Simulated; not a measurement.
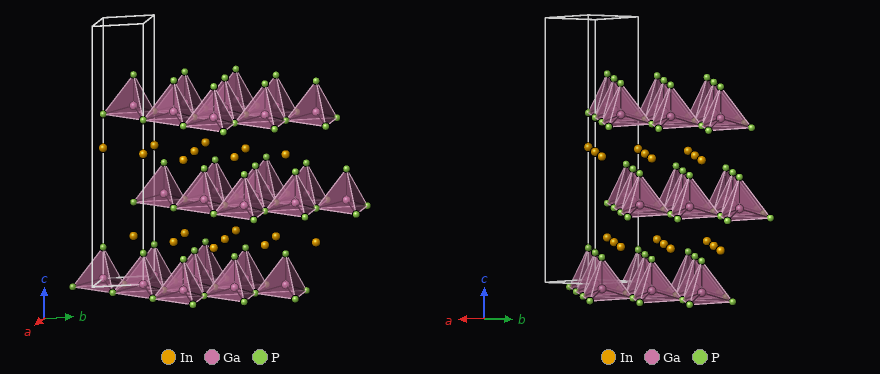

Polyhedra are drawn about Ga (bonds: Ga–P below 2.8 Å); other atoms are plain spheres. Two views of the same piece.

System InGaP₂ (space group R3m, No. 160); source of the atomic positions: the input geometry of an electronic-structure calculation (not necessarily at equilibrium).

Sharing among the drawn polyhedra:

| site | polyhedron | corner-sharing neighbours | edge-sharing | face-sharing | bond (Å) |
| --- | --- | --- | --- | --- | --- |
| Ga | GaP4 tetrahedron | 6 | 0 | 0 | 2.38–2.45 |

They form layers of corner-sharing tetrahedra parallel to (001). Their corner atoms also have In as close neighbours (those links are not drawn).

Timing: the PBEsol single point behind this (16 atoms in its input) needed 6.2 s of wall time on 4 threads (processor not recorded). The program was a development build.
